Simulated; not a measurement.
CdAg2GeS4

The calculation's input:

```
crystal:
  lattice:
    - [7.78799726, 0.0, 0.0]
    - [0.0, 7.04451769, 0.0]
    - [0.0, 0.0, 6.63618068]
  atoms:
    - { symbol: Cd, position: [0.0, 0.1445418, 0.01579059] }
    - { symbol: Cd, position: [0.5, 0.8554582, 0.51579059] }
    - { symbol: Ag, position: [0.24298371, 0.32375849, 0.49469787] }
    - { symbol: Ag, position: [0.75701629, 0.32375849, 0.49469787] }
    - { symbol: Ag, position: [0.74298371, 0.67624151, 0.99469787] }
    - { symbol: Ag, position: [0.25701629, 0.67624151, 0.99469787] }
    - { symbol: Ge, position: [0.5, 0.17374373, 0.01209716] }
    - { symbol: Ge, position: [0.0, 0.82625627, 0.51209716] }
    - { symbol: S, position: [0.0, 0.81987971, 0.1766179] }
    - { symbol: S, position: [0.76847461, 0.66634192, 0.61911401] }
    - { symbol: S, position: [0.0, 0.12116321, 0.63097127] }
    - { symbol: S, position: [0.5, 0.18012029, 0.6766179] }
    - { symbol: S, position: [0.73152539, 0.33365808, 0.11911401] }
    - { symbol: S, position: [0.23152539, 0.66634192, 0.61911401] }
    - { symbol: S, position: [0.5, 0.87883679, 0.13097127] }
    - { symbol: S, position: [0.26847461, 0.33365808, 0.11911401] }
kpoints:
  mp_grid: { grid: [4, 4, 4] }
scf:
  occupations: { method: fermi_dirac, width: 0.02 }
hamiltonian:
  xc: r2scan
  pseudopotentials: { kind: paw }
output:
  forces: true
  stress: true
  populations: true
  efg:
    quadrupole_moments_barn: { Ge: -0.196, S: -0.0694 }
    contact_densities: true
  write_density: true
  write_potential: true
  elf: true
  volumetric_format: npy
```

Launched as:

```sh
dft run input.yaml --threads 1 --pin off --max-ram 2560MiB --backend cpu --events-out ev --progress --plain --runs-dir out
```

Below, planes, directions and counts refer to the conventional cell (a = 7.79 Å, b = 7.04 Å, c = 6.64 Å, α = 90.00°, β = 90.00°, γ = 90.00°).

Space group Pmn2₁; a cell that goes back to a database of computed crystals (as listed there, or changed since), not necessarily the ambient phase.

Computed with an electronic-structure code, DFT, r2SCAN, plane-wave PAW, default files, scalar-relativistic.

In a PAW calculation such maps are meaningful between the atoms, not at the nuclei.

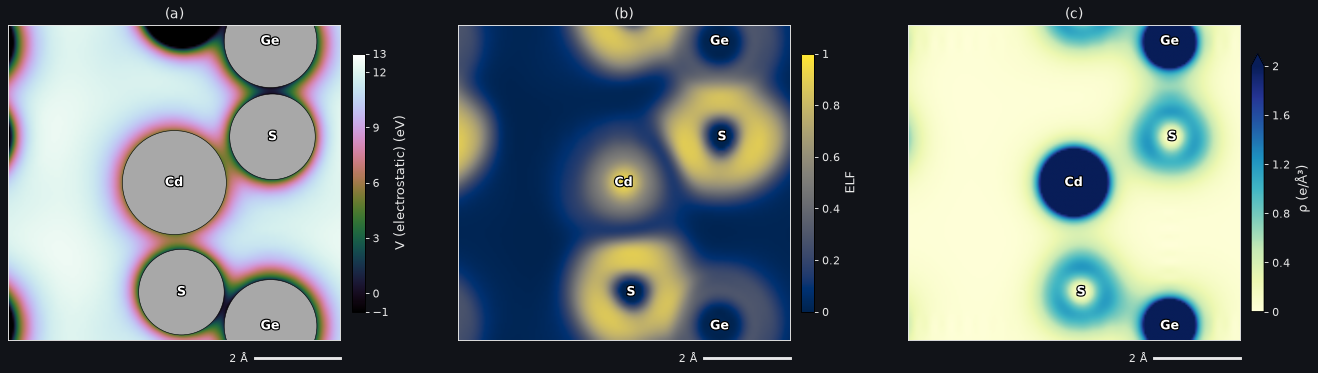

Figure 1. (a) electrostatic potential energy of an electron; (b) electron localisation function; (c) valence electron density on the (100) plane of the conventional cell. Grey discs cover the atomic cores in the potential map.

What does the map show?

- The section cuts through Cd, Ge and S sites.
- Ge–S (2.22 Å): ρ is about 0.74 e/Å³ halfway; the ELF peaks at about 0.85 in the valence shell of S, 0.9 Å from its nucleus, and is about 0.75 at the midpoint.
- Cd–S (2.52 Å): ρ at the midpoint is about 0.42 e/Å³; the ELF peaks at about 0.90 in the valence shell of S, 0.8 Å from its nucleus, and is about 0.35 at the midpoint.
- Cd–S (2.56 Å): ρ at the midpoint is about 0.39 e/Å³; the ELF peaks at about 0.90 in the valence shell of S, 0.9 Å from its nucleus, and is about 0.35 at the midpoint.
- Between the atoms the lowest density in this plane is 0.005 e/Å³.
- The features right at Cd lie inside the PAW spheres, where the map follows smoothed inner orbitals and isn't to be read closely.
- Outside the cores the potential energy rises away from the atoms and is highest about 2.3 Å from the nearest atoms; its zero is arbitrary.

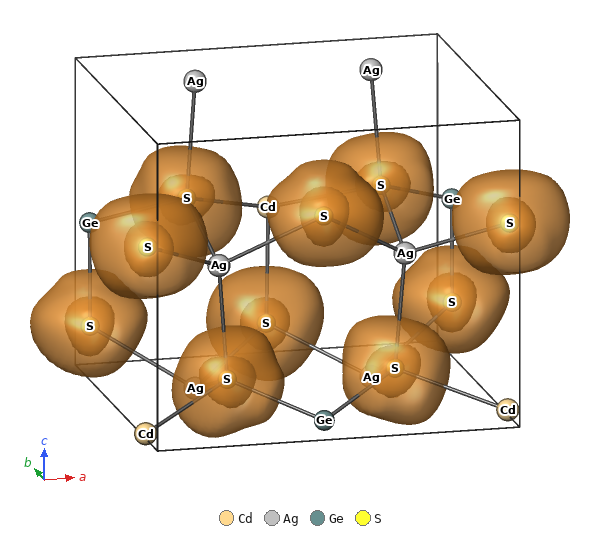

Figure 2. Isosurface of the ELF at 0.7 (orange), seen slightly off an axis. Core shells and regions of very low density are left out. Sticks mark near contacts.

Identify the bonds, lone pairs and shells in this picture.

The ELF exceeds this value in eight regions on S in which the atom's valence shell and bonds are merged, counted in one cell of 16 atoms. Regions shared between cells count once. Along the contacts the grid gives the following. Ag–S (2.50 Å): the ELF peaks at about 0.90 in the valence shell of S, 0.8 Å from its nucleus, and is about 0.25 at the midpoint.

Does the calculation make it a metal, or give it a gap?

It is gapped, with a Kohn–Sham gap of 1.1 eV at the computed k-points (the band edges may lie off the mesh, which would make the gap smaller).

Timing: the run behind this (16 atoms in its input) took 4.6 min of wall time on one thread of Arm Neoverse V2. The host was shared, so the time is rough. The program was a development build.
